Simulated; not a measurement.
# A series of single points on Ni

System: Ni (1 atom in the cell).
Method: DFT PBE, scalar-relativistic, plane waves, PAW, spin-polarised.

The 7 runs differ only in the geometry, by an even scaling of the cell at fixed fractional positions. The structure derives from an entry of the Crystallography Open Database.

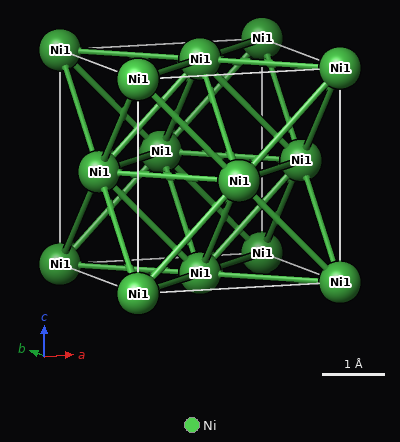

Figure 1. The structure of run 4 (ball-and-stick view of the cell 4 times as large as that of the calculation, set on its symmetry axes, seen slightly off an axis; atoms are numbered from 1 in the order of the input).

## Input of run 4
```yaml
crystal:
  lattice:
    - [0.0, 1.761935, 1.761935]
    - [1.761935, 0.0, 1.761935]
    - [1.761935, 1.761935, 0.0]
  atoms:
    - { symbol: Ni, position: [0.0, 0.0, 0.0], spin: 0.75 }
basis:
  ecutwfc: 420
kpoints:
  mp_grid: { grid: [20, 20, 20] }
hamiltonian:
  xc: pbe
scf:
  occupations: { method: gaussian, width: 0.1 }
output:
  forces: true
  stress: true
  eigenvalues: true
  populations: true
magnetization:
  spin_polarized: true
```

Command:
```bash
dft run input.yaml --threads 1 --pin off --max-ram 2560MiB --backend cpu --events-out ev --progress --plain --runs-dir out
```

Lattice vectors (Å) and fractional positions of run 4:
```
   0.000000    1.761935    1.761935
   1.761935    0.000000    1.761935
   1.761935    1.761935    0.000000
Ni  0.000000  0.000000  0.000000
```

Run 3 differs from it as follows:
```diff
-    - [0.0, 1.761935, 1.761935]
-    - [1.761935, 0.0, 1.761935]
-    - [1.761935, 1.761935, 0.0]
+    - [0.0, 1.7414665606, 1.7414665606]
+    - [1.7414665606, 0.0, 1.7414665606]
+    - [1.7414665606, 1.7414665606, 0.0]
```

## Results, with one run withheld

```tsv
run	volume per atom (Å³)	free energy per atom, from the lowest run given (meV)	pressure (GPa)
1	9.909	66.06	23.72
2	10.236	27.49	14.39
3	10.563	?	?
4	10.940	0.00	−0.90
5	11.216	5.62	−5.49
6	11.543	21.64	−10.08
7	11.978	56.08	−15.05
```

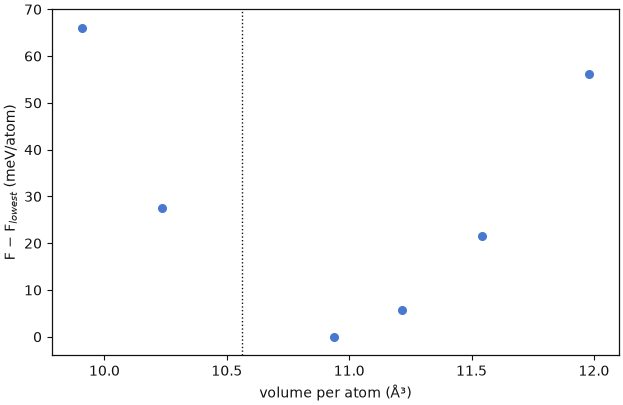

Figure 2. Free energy per atom of the runs given; the dotted line marks run 3.

Fit the runs given and predict run 3.

A cubic polynomial in V^(−2/3) (the Birch–Murnaghan form), fitted to the 6 runs given, misses them by at most 0.01 meV per atom. With x = V^(−2/3) − 0.20303 Å⁻², it reads F = −0.031325 − 374.39 x + 3.6716e+05 x² + 7.7867e+05 x³ (meV per atom). At run 3 it gives 6.36 meV per atom, and the run itself gives 6.36. The slope of the fit gives a pressure −dF/dV of 6.55 GPa there, and the run prints 6.56 GPa. The fit has its minimum at 10.890 Å³ per atom, where V d²F/dV² gives 200 GPa: the bulk modulus at this level, since symmetry fixes the shape and the positions.

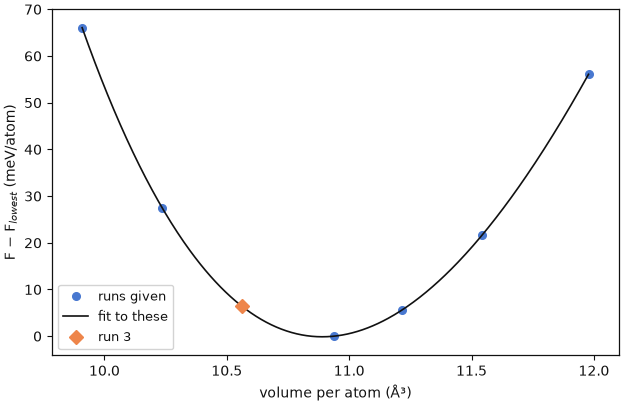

Figure 3. The fit and the withheld run.

## Output, shortened to warnings, some set-up lines, iterations and results (run 3)
```
Basis set: ecut = 420 eV, 181 PW (Γ), exchange–correlation on 36×36×36 points (8 copies of the dense FFT grid, shifted against one another)
Symmetry: 48 space group operations
k-points: 256 of 8000
Initial density: superposition of atomic densities (chi_scale 0.1, normalization cell)
[...]
SCF iter   1: F=—  HF=-5839.000778 eV  |F-HF|=—  |Δ(HF+E_count)|=         —  Δρ=9.85e-2 (↑1.67e-2 ↓9.85e-2)  dr2=8.03e-1  dr2_m=1.76e-1  M=0.864 μB ∫|m|=0.922 μB  β_m=0.30  …
SCF iter   2: F=—  HF=-5838.808623 eV  |F-HF|=—  |Δ(HF+E_count)|=   1.92e-1  Δρ=4.74e-2 (↑4.74e-2 ↓3.51e-2)  dr2=3.25e-1  dr2_m=7.80e-3  M=0.711 μB ∫|m|=0.774 μB  β_m=0.25  …
SCF iter   3: F=—  HF=-5839.018209 eV  |F-HF|=—  |Δ(HF+E_count)|=   2.10e-1  Δρ=1.95e-2 (↑1.95e-2 ↓1.17e-2)  dr2=2.60e-2  dr2_m=7.26e-3  M=0.715 μB ∫|m|=0.782 μB  β_m=0.47  …
SCF iter   4: F=—  HF=-5839.536418 eV  |F-HF|=—  |Δ(HF+E_count)|=   5.18e-1  Δρ=1.96e-2 (↑1.43e-2 ↓1.96e-2)  dr2=6.51e-2  dr2_m=1.72e-3  M=0.666 μB ∫|m|=0.743 μB  β_m=0.39  …
SCF iter   5: F=—  HF=-5839.719203 eV  |F-HF|=—  |Δ(HF+E_count)|=   1.83e-1  Δρ=4.70e-3 (↑4.02e-3 ↓4.70e-3)  dr2=5.88e-4  dr2_m=1.64e-3  M=0.637 μB ∫|m|=0.726 μB  β_m=0.46  …
SCF iter   6: F=—  HF=-5839.718470 eV  |F-HF|=—  |Δ(HF+E_count)|=   7.34e-4  Δρ=3.20e-3 (↑9.30e-4 ↓3.20e-3)  dr2=4.12e-4  dr2_m=3.84e-4  M=0.636 μB ∫|m|=0.724 μB  β_m=0.73  …
SCF iter   7: F=—  HF=-5839.719048 eV  |F-HF|=—  |Δ(HF+E_count)|=   5.78e-4  Δρ=2.08e-3 (↑6.53e-4 ↓2.08e-3)  dr2=1.54e-4  dr2_m=1.71e-4  M=0.635 μB ∫|m|=0.723 μB  β_m=0.87  …
SCF iter   8: F=—  HF=-5839.719109 eV  |F-HF|=—  |Δ(HF+E_count)|=   6.10e-5  Δρ=4.26e-4 (↑2.73e-4 ↓4.26e-4)  dr2=3.11e-5  dr2_m=6.70e-7  M=0.634 μB ∫|m|=0.722 μB  β_m=0.93  …
SCF iter   9: F=—  HF=-5839.719121 eV  |F-HF|=—  |Δ(HF+E_count)|=   1.23e-5  Δρ=2.59e-4 (↑7.99e-5 ↓2.59e-4)  dr2=6.81e-6  dr2_m=8.97e-7  M=0.634 μB ∫|m|=0.722 μB  β_m=0.92  …
SCF iter  10: F=—  HF=-5839.719121 eV  |F-HF|=—  |Δ(HF+E_count)|=   1.01e-8  Δρ=1.91e-5 (↑4.56e-6 ↓1.91e-5)  dr2=3.22e-8  dr2_m=5.64e-9  M=0.634 μB ∫|m|=0.722 μB  β_m=0.96  …
SCF iter  11: F=-5839.719121 eV  HF=-5839.719121 eV  |F-HF|=1.61e-9  |Δ(HF+E_count)|=   3.19e-9  Δρ=4.37e-6 (↑1.45e-6 ↓4.37e-6)  dr2=2.18e-9  dr2_m=2.23e-10  M=0.634 μB …
SCF 1 converged in 11 iterations: F = -5839.719121 eV  dr2 = 2.18e-9
SCF converged after 11 iterations
Magnetization: 0.6337 μB (9.3168 up, 8.6832 down)
Absolute magnetization: 0.7227 μB (∫|ρ↑−ρ↓|, with the PAW one-centre terms)
Spin contamination: 0.0067 ħ² per cell (⟨S²⟩ above its minimum at these occupations)
Per-site moments (μB) at R_I (Å): [(0.6716303978962416, 1.0159073217231458)]
Free energy (F): -5839.719121 eV
Harris-Foulkes:  -5839.719121 eV  (|F-HF|=1.61e-9)
Internal energy: -5839.710863 eV  (E = F + TS)
E sigma→0 (E₀):  -5839.714992 eV
Entropy (-TS):   -0.008257 eV (-8.257 meV/atom)
Fermi energy:    18.875743 eV
--- Per-component energies (eV) ---
  E_band       = -273.188411
  E_kinetic    = 282.695057
  E_local      = -3387.917417  (includes V_loc(G=0)·N_el)
  E_nonlocal   = 635.201857
  E_hartree    = 1415.500760
  E_xc         = -85.114659
  E_vxc        = -109.777462  (∫ρ·V_xc dr)
  E_paw        = -1629.302330  (= ΣΔE_a)
  E_vpaw       = -524.396086  (= ΣTr[D̂ρ^β])
  E_aug_tail   = 0.000573  (compensation charges beyond the density's cutoff)
  E_ewald      = -3070.774705
  E_smearing   = -0.008257  (= −TS)
  E_closure    = -0.000000  (closes the sum)
  Σ components = -5839.719121   (vs F -5839.719121, Δ=0.00e0)
--- Forces (eV/Å), atoms counted from 1 ---
  atom   1  Ni    -0.00000000     0.00000000     0.00000000
  max |Σ_I F_I| component: 4.93e-32 eV/Å
--- Stress (GPa, compression-positive) ---
        6.563732       0.000000      -0.000000
       -0.000000       6.563732      -0.000000
       -0.000000      -0.000000       6.563732
  P = ⅓ Tr σ = 6.5637 GPa (65.637 kbar)
--- Löwdin populations: 1 site ---
  site symbol       q [e]    m [muB]
     0     Ni     17.7792     0.6633
  spilling = 0.012268 (of n_electrons = 18.000000)
```

Run times: 7 timed runs behind this (PBE single point) took 14 to 15 s of wall time each (median 14 s), on one thread of Arm Neoverse N1. The hosts were shared, and the program was a development build.
